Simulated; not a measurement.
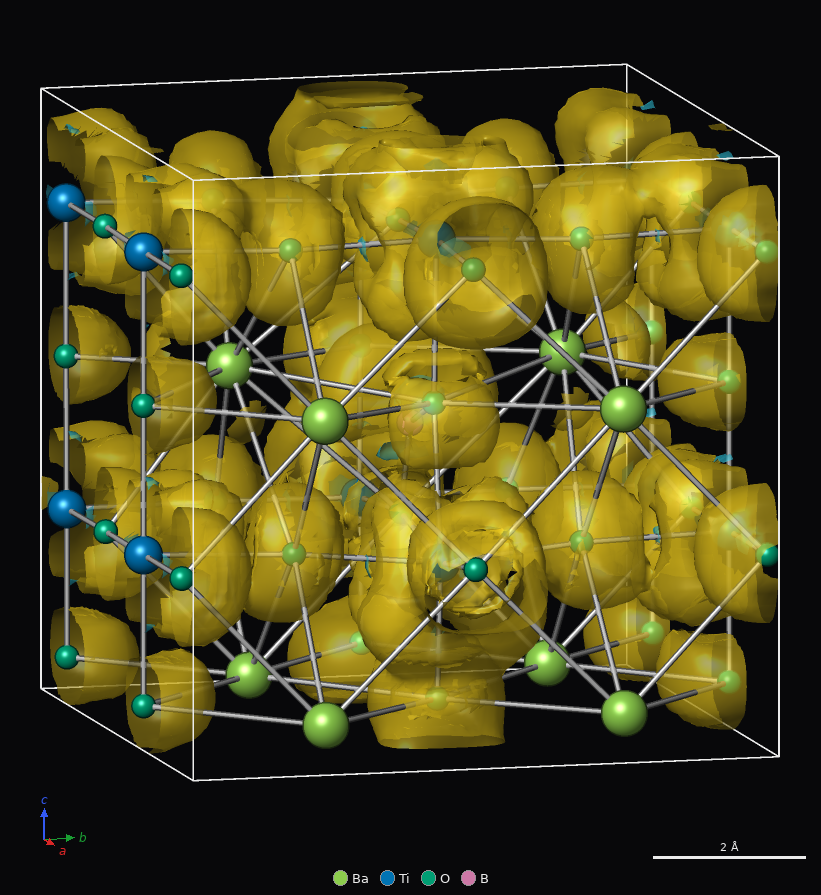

Figure. Interstitial B in BaTiO3 (40-site supercell, charge +1 at the neutral defect's positions). Change of density from the neutral defect, for each electron removed, positive where density is lost: yellow surfaces at +0.002 and cyan ones at −0.002 1/Å³, in the supercell (defect at the centre) seen slightly off an axis (the regions close to the nuclei are left out). Cores are masked to 1.0 Å (Ba), 1.0 Å (Ti), 0.6 Å (O) and 0.7 Å (B).

Host space group P4mm; k mesh 2×2×2, Gaussian smearing of 0.05 eV; spin-polarised; the charge is compensated by a uniform background, with no correction for the cell's size. The B atom has relaxed 0.8 Å away from where it was put; distances are from its end position. Periodic copies of the defect are only 8.0 Å apart, so its states may overlap. The defect started at one place with small seeded moments; other sites and spin states weren't tried.

Level of theory: DFT PBE, scalar-relativistic, plane waves, PAW.

The plotted fields are those of the smooth pseudo-waves, so they aren't physical inside the PAW spheres.

### Where does the charge come from or go?

The map is the change of the whole density, so it holds the host's screening as well as the carrier: under 10 % of it stands above the even share that like atoms far from the site hold, and under 10 % lies on the three atoms within 1.6 Å of the site, out of 41.
- Shares are sums over atomic cells sized by the Bader volumes.
- The moment goes from 1.1 to 1.9 μB; a value that isn't whole means levels partly filled, by the smearing or over the k-points.
- The neutral cell has no gap at its Fermi level: its highest electrons sit in a partly filled band, so moments needn't be whole; PBE's narrow gaps, its spreading of carriers and the small cell can add to this.

Run times: 3.7 min (charged defect), 9.8 s (perfect supercell) and 4.3 min (neutral defect), on 4 threads of Arm Neoverse V1 (shared host).
